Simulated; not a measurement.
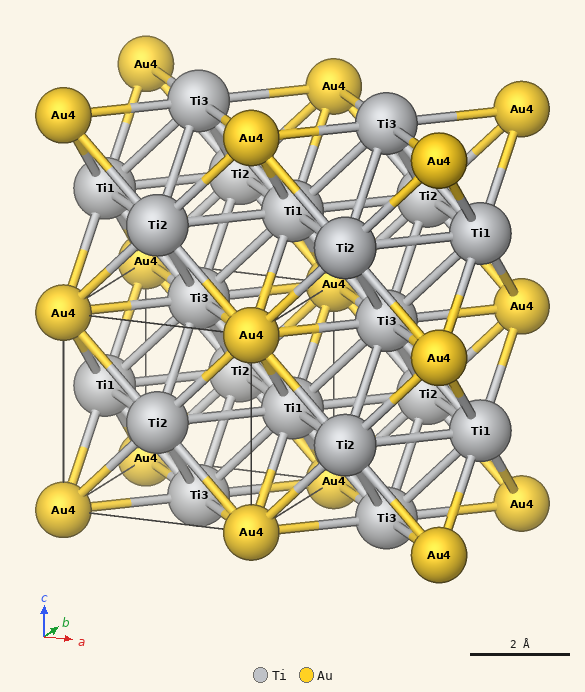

This is a symmetric starting cell of Ti3Au. A ball-and-stick model of the cell of the calculation, repeated 2 × 1 × 2 with one cell outlined, seen slightly off an axis.

Computed with an electronic-structure code, DFT r2SCAN, scalar-relativistic, plane waves, PAW. Set-up: plane-wave cutoff 500 eV; k-point mesh 10 × 10 × 10; occupations gaussian; smearing width 0.1 eV; no spin polarisation.

The variant: All lengths are scaled by −2.8 % (volume −8.2 %), the atoms keeping their fractional coordinates. No relaxation follows. The starting cell wasn't computed here and needn't be at equilibrium, so pressure and forces aren't due to the change alone.

Q: What does the calculation give for the changed structure?

A: Among the bonded contacts that change: Au–Ti 2.932 → 2.850 Å, Ti–Ti 2.932 → 2.850 Å. The space group stays Pm-3m (No. 221). The pressure is 2.6 GPa (not all of it need come from the change, since the unchanged cell can be under pressure at this level too). All forces vanish by symmetry.

The changed structure in the same view:

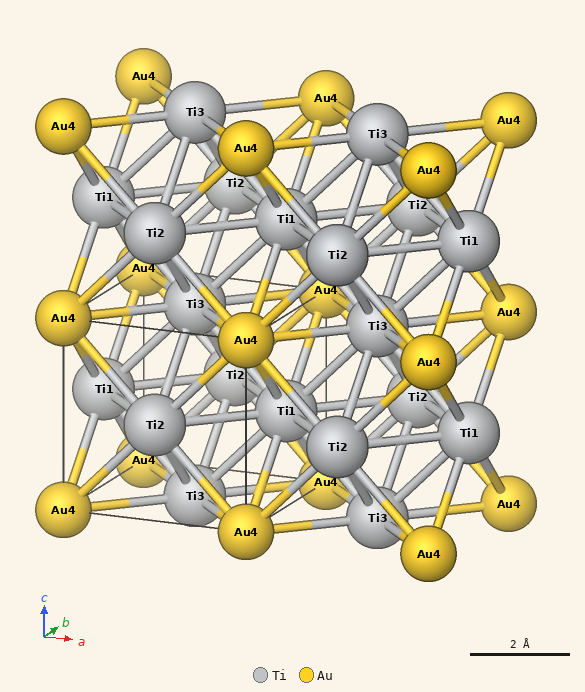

Timing: the r2SCAN single point behind this (4 atoms in its input) took 14 s on one thread (processor not recorded). Command: `dft run input.yaml --threads 1 --pin off --max-ram 1331MiB --backend cpu --events-out ev --progress --plain --runs-dir out`. The program was a development build.
